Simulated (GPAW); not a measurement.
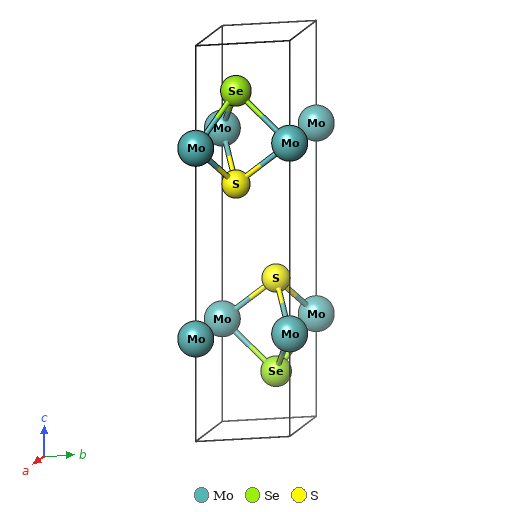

System: MoSeS, space group P-3m1 (No. 164). The picture shows the conventional cell.

Structure:
```yaml
crystal:
  lattice:
    - [3.25251, 0.00000, 0.00000]
    - [-1.62626, 2.81676, 0.00000]
    - [0.00000, 0.00000, 13.61727]
  atoms:
    - { symbol: Mo, position: [0.00000, 0.00000, 0.74085] }
    - { symbol: Mo, position: [0.00000, 0.00000, 0.25915] }
    - { symbol: Se, position: [0.33333, 0.66667, 0.13511] }
    - { symbol: Se, position: [0.66667, 0.33333, 0.86489] }
    - { symbol: S, position: [0.66667, 0.33333, 0.62941] }
    - { symbol: S, position: [0.33333, 0.66667, 0.37059] }
```

Computed with GPAW 26.7.0: PAW DFT in plane waves, on a grid or in atomic orbitals, no spin polarisation; energies at scaled volumes of the given cell, shape and fractions fixed, counted from the fit's minimum, third-order Birch-Murnaghan fit. Level: LDA.

- k mesh: 6×6×2
- occupations: Fermi–Dirac
- smearing width: 0.05 eV
- potentials: GPAW PAW data sets (gpaw data 1.2.1)
- wave cutoff: 600 eV
- program settings: basis pw

Predict the energy and pressure against volume. The volume takes the values 19.55, 19.96, 20.38, 20.79, 21.21, 21.62, 22.04 Å³/atom.

A third-order Birch–Murnaghan fit gives V0 = 19.89 Å³/atom, B0 = 139 GPa and B′ = 4.5. The energy is 2.59 meV/atom at volume 19.55 Å³/atom and 83.78 meV/atom at 22.04 Å³/atom; the lowest computed point is at volume 19.96 Å³/atom (0.13 meV/atom). The pressure falls from 2.40 GPa at volume 19.55 Å³/atom to −11.41 GPa at 22.04 Å³/atom, and changes sign near 19.88 Å³/atom.

| volume (Å³/atom) | energy (meV/atom) | pressure (GPa) |
| --- | --- | --- |
| 19.55 | 2.59 | 2.40 |
| 19.96 | 0.13 | −0.60 |
| 20.38 | 5.03 | −3.28 |
| 20.79 | 16.53 | −5.67 |
| 21.21 | 33.89 | −7.81 |
| 21.62 | 56.50 | −9.71 |
| 22.04 | 83.78 | −11.41 |

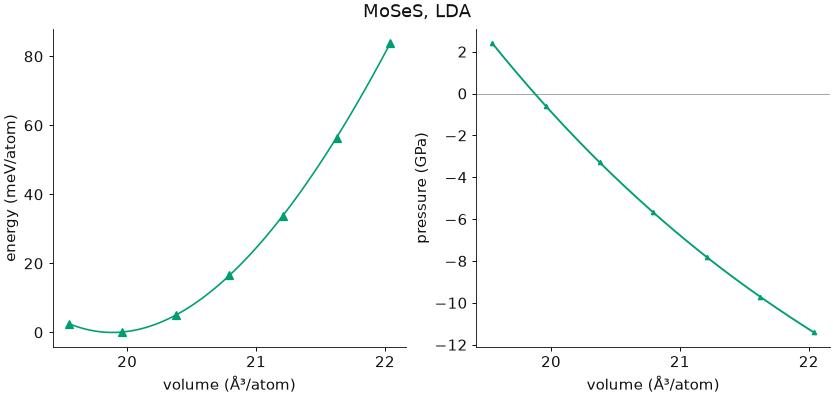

Caveats: the atomic fractions, and in a volume scan the shape, are frozen while scaling, which makes layered, chain and framework solids too stiff.

Time and hardware: the LDA equation of state behind this (6 atoms in its input) took 6.4 min (wall time) on one thread of Arm Neoverse V1. The host was shared with other jobs, which can slow a run.
